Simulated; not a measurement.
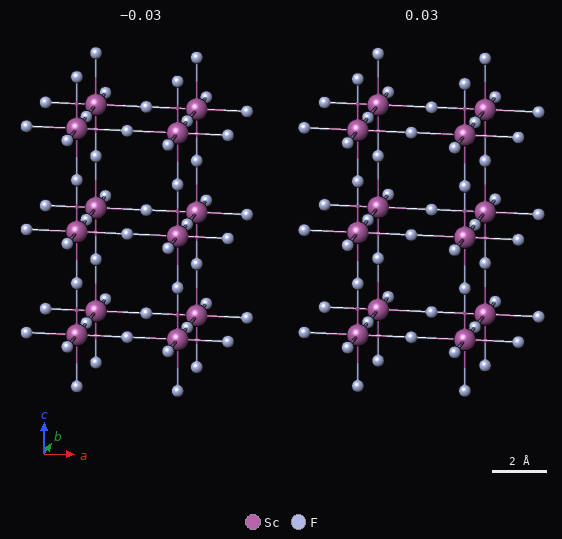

A crystal of ScF₃ (set up in Pm-3m), under biaxial strain in the a–b plane (c relaxed, atoms fixed by symmetry), with energies (extrapolated to zero smearing) counted from the relaxed crystal, which is the row at zero. The picture shows the first and the last member. Style: ball-and-stick. Shown: the cell of the calculation, repeated 1 × 1 × 2 with one cell outlined, slightly off an axis.

Computed with an electronic-structure code: DFT LDA, scalar-relativistic, plane waves, PAW. Set-up: plane-wave cutoff 420 eV; k-point mesh 6 × 6 × 6; occupations gaussian; smearing width 0.02 eV; no spin polarisation; force threshold 0.008 eV/Å.

| strain | energy (meV/atom) | a (Å) | c (Å) | band gap (eV) |
| --- | --- | --- | --- | --- |
| −0.03 | 29.02 | 3.854 | 3.991 | 6.56 |
| −0.02 | 12.52 | 3.894 | 3.984 | 6.49 |
| −0.01 | 3.00 | 3.933 | 3.979 | 6.43 |
| 0.0 | 0.00 | 3.973 | 3.973 | 6.36 |
| 0.01 | ? | ? | ? | ? |
| 0.02 | 10.92 | 4.052 | 3.962 | 6.10 |
| 0.03 | 23.77 | 4.092 | 3.957 | 5.96 |

> Estimate the missing row from the others, and compare with the calculation.

A parabola through three neighbouring rows (0.0, 0.02, 0.03) gives, with Lagrange weights, (0.3333)(0.00) + (1.0000)(10.92) + (−0.3333)(23.77) = 3.00 meV/atom. The calculation gives 2.80 meV/atom (a = 4.013 Å, c = 3.967 Å). The estimate is 0.20 meV/atom too high. For the gap a parabola through the rows 0.0, 0.02, 0.03 gives 6.23 eV, and the calculation 6.23 eV (semilocal gaps, lower than measured ones as a rule). From the first member to the last: F–Sc 1.927 → 2.046 Å, F–Sc 1.995 → 1.979 Å.

The whole series:

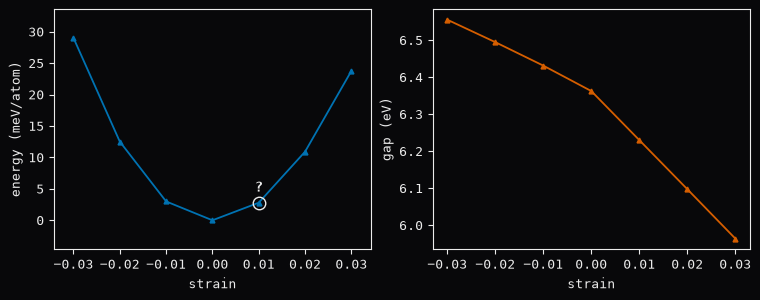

Whether another phase lies lower wasn't checked.

Wall time of the runs with 4 atoms in the input, where recorded: LDA single point, 1.7 s; LDA cell relaxation (6 runs), 18 to 35 s each. They ran on one thread of Intel Xeon at 2.7 GHz. Launch command: `dft run input.yaml --threads 1 --pin off --max-ram 2560MiB --backend cpu --events-out ev --progress --plain --runs-dir out`. This isn't a like-for-like benchmark. The hosts were shared, so the times are rough. The program was a development build.
